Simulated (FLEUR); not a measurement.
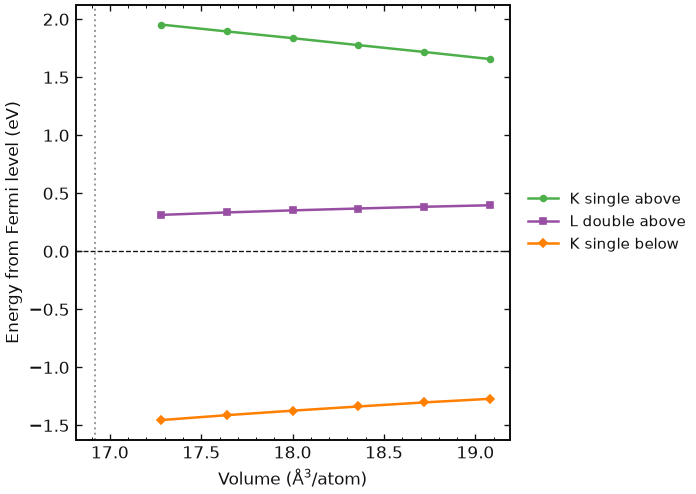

Levels at named k points against volume, from the Fermi level of each run. Each is named by its point, its degeneracy (spin aside) and its side of the Fermi level at the middle volume, where it is the nearest level on that side. One run is left out (dotted line).

System: fluorite-type AuAl$_{2}$, space group Fm-3m (No. 225), 3 atoms in the primitive cell. The cell is scaled at fixed shape and fractional positions; at the middle volume, cubic a = 6.000 Å. Level of theory: PBEsol, all-electron, no spin polarisation, no spin-orbit coupling, 8×8×8 k mesh, Fermi-Dirac smearing of 0.05 eV; code FLEUR.

| volume | K single above (eV) | L double above (eV) | K single below (eV) |
| --- | --- | --- | --- |
| 17.28 Å³/atom | 1.95 | 0.31 | −1.45 |
| 17.64 Å³/atom | 1.90 | 0.34 | −1.41 |
| 18.00 Å³/atom | 1.84 | 0.35 | −1.37 |
| 18.36 Å³/atom | 1.78 | 0.37 | −1.34 |
| 18.72 Å³/atom | 1.72 | 0.38 | −1.30 |
| 19.08 Å³/atom | 1.66 | 0.40 | −1.27 |

Question: Estimate the levels at 16.92 Å³/atom.

Answer: Fits against the logarithm of the volume give +2.02 eV for K single above, +0.30 eV for L double above and −1.49 eV for K single below. The run gives +2.01, +0.29 and −1.50 eV; the largest miss is under 0.01 eV.

Question: Does any of these levels cross the Fermi level?

Answer: No: each stays on its side over the whole range; the nearest approach is 0.29 eV.

Spin-orbit coupling is left out, which matters for Au. The Fermi level is that of this mesh and smearing.

Wall time of the runs with 3 atoms in the input: PBEsol equation of state (6 runs), 52 to 62 s each; PBEsol single point, 86 s. They ran on one thread of Intel Xeon 6975P-C (Granite Rapids). Launch command: `inpgen -f crystal.txt -profile fastHighL; fleur_MPI`. Each time covers all that its run computed. The hosts were shared, so the times are rough.
